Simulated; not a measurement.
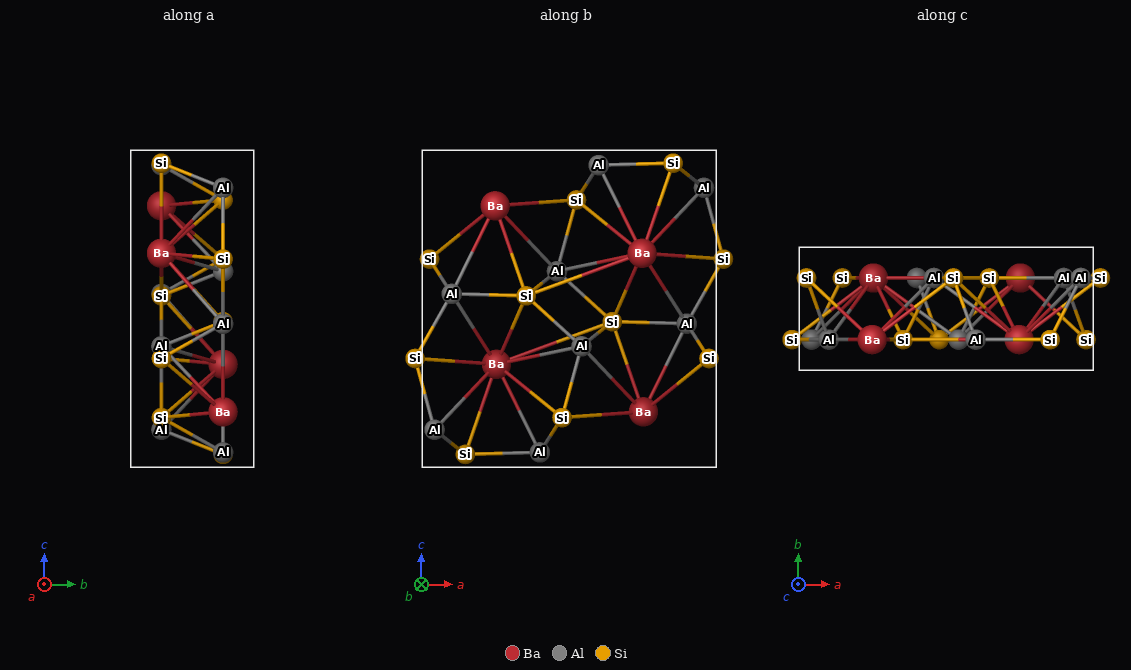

View along the a axis, along the b axis and along the c axis, drawn as a ball-and-stick model. The outline marks the conventional unit cell.

Cell parameters: a = 10.081 Å, b = 4.227 Å, c = 10.874 Å, α = 90.00°, β = 90.00°, γ = 90.00°.

Bonds shown: Al–Ba up to 3.76 Å, Al–Si up to 3.02 Å, Ba–Si up to 4.24 Å (cut-off distances).

Count the atoms and give the formula.

Answer. BaAl$_{2}$Si$_{2}$. The cell holds 4 Ba, 8 Al, 8 Si, counting shared atoms by their share.

What space-group symmetry does the structure have?

Answer. Pnma (No. 62), with Ba on 4c, Al on 4c, Al on 4c, Si on 4c and Si on 4c.

The model was built from a measured structure from the Crystallography Open Database. The atoms were relaxed in a fixed cell with DFT, PBE, plane-wave PAW, scalar-relativistic.

Run time: the run behind this (20 atoms in its input) took 2.9 min of wall time on one thread of Intel Xeon Platinum 8488C (Sapphire Rapids). The host was shared, and the program was a development build.
